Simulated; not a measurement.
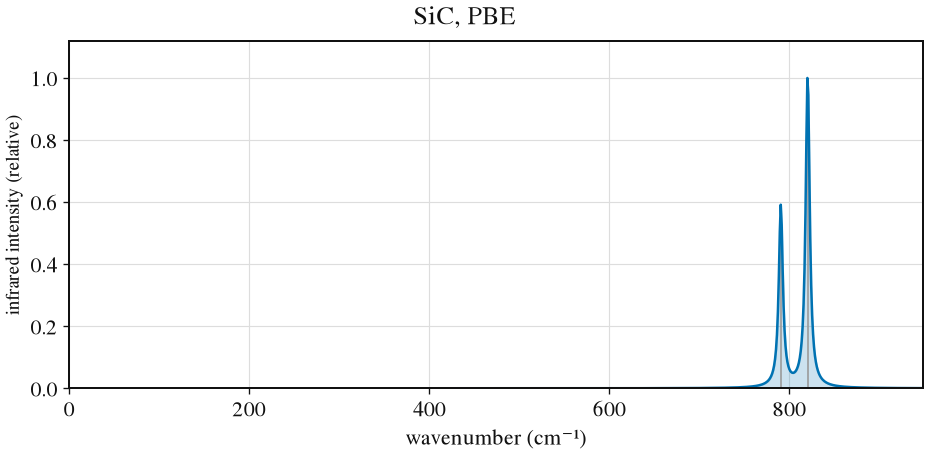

The figure shows the infrared spectrum of the zone-centre phonons for SiC, space group P6_3mc (No. 186). Lines are broadened by Lorentzians of 5.4 cm⁻¹ full width; the spectrum is scaled to its strongest line. These are zero-field (TO) frequencies; inactive modes don't show.

Starting cell:
```
Si C
1.0
     3.04428    0.00000    0.00000
    -1.52214    2.63642    0.00000
     0.00000    0.00000    4.99403
Si C
2 2
Direct
  0.33333 0.66667 0.00460
  0.66667 0.33333 0.50460
  0.33333 0.66667 0.38040
  0.66667 0.33333 0.88040
```

Calculation: infrared-active and silent optical phonons at the zone centre of an insulator with atoms at rest in the given cell, intensity summed over the level, zero macroscopic field, imaginary frequencies are negative; PAW. Level: PBE, no spin polarisation.

| setting | value |
| --- | --- |
| wave cutoff | 420 eV |
| k mesh | 12×12×6 |
| occupations | fixed |
| pressure | 11 GPa |

**Which are the strongest infrared lines?**

The strongest infrared line is at 820.6 cm⁻¹, followed by 790.8 (58 % of it).

The computed values:

```tsv
frequency (cm⁻¹)	degeneracy	infrared ((D/Å)²/amu)
254.9	2	0
610.1	1	0
790.4	2	0
790.8	1	46.3
820.6	2	80
860.6	1	0
```

The PBE phonon run behind this took 92 s of wall time on one thread of Intel Xeon Platinum 8375C (Ice Lake), with a peak memory of 0.82 GiB. The command was `dft run input.yaml --threads 1 --pin off --max-ram 3072MiB --backend cpu --events-out ev --progress --plain --runs-dir out`. The host was shared, and the program was a development build.
